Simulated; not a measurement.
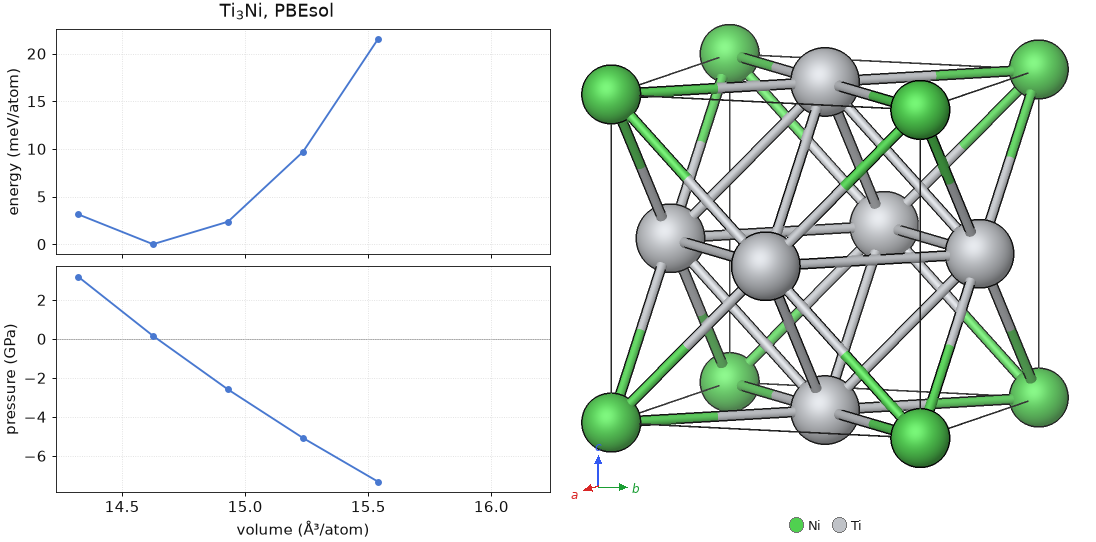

Plotted: energy and pressure against volume for Ti₃Ni, space group Pm-3m (No. 221). The conventional cell is drawn beside the plot.

Cell as given: a = 3.935 Å, b = 3.935 Å, c = 3.935 Å, α = 90.00°, β = 90.00°, γ = 90.00°; 4 atoms.

Calculation: all-electron LAPW DFT, collinear spins; energies at scaled volumes of the given cell, shape and fractions fixed, counted from the fit's minimum, third-order Birch-Murnaghan fit. Level: PBEsol, collinear spin.

k mesh 7×7×7; occupations Fermi–Dirac; smearing width 0.05 eV; potentials all electron LAPW, scalar relativistic; program settings basis error eV/atom 0.001.

The points at volume 15.84 Å³/atom and 16.15 Å³/atom are left out of the plot. What values does the calculation give there?

```tsv
volume (Å³/atom)	energy (meV/atom)	pressure (GPa)
15.84	37.42	-9.35
16.15	56.98	-11.19
```

Note: the program warns: seeded moment not kept.

Time and hardware: the PBEsol equation of state behind this (4 atoms in its input) took 69 s on 4 threads of Arm Neoverse V2. The host was shared with other jobs. The program was a development build.
